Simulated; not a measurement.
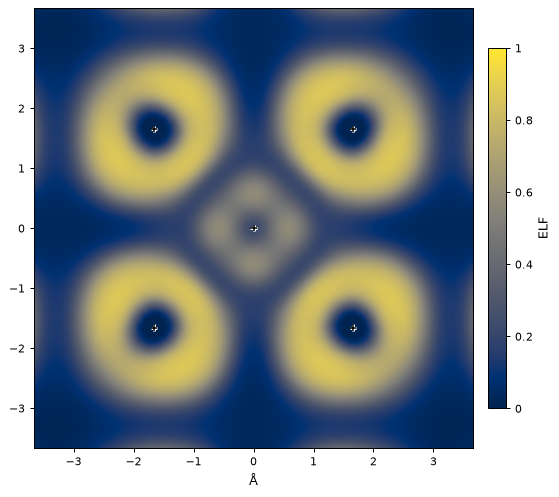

The ELF on a plane through atoms (crosses mark nuclei in the plane).

All numbers below come from DFT LDA, scalar-relativistic, plane waves, PAW.

Candidates:
A. Nb, a = 3.25 Å, b = 3.25 Å, c = 3.25 Å, α = 90.00°, β = 90.00°, γ = 90.00°. Space group Im-3m; computed without spin polarisation.
B. LaPd₃S₄, a = 6.63 Å, b = 6.63 Å, c = 6.63 Å, α = 90.00°, β = 90.00°, γ = 90.00°. Space group Pm-3n; a cell that goes back to a database of computed crystals (as listed there, or changed since), not necessarily the ambient phase.

### Which candidate gave the map?

Candidate B: LaPd₃S₄ on the (001) plane of the conventional cell, which holds Pd and S. Pd–S (2.34 Å): the ELF peaks at about 0.85 in the valence shell of S, 0.8 Å from its nucleus, and is about 0.35 at the midpoint.

Run times: of two timed runs behind this (LDA single point), the shorter took 1.6 s of wall time and the longer 49 s, on 2 to 4 threads of Arm Neoverse V1 or Intel Xeon Platinum 8259CL (Skylake/Cascade Lake). The hosts were shared with other jobs. The program was a development build.
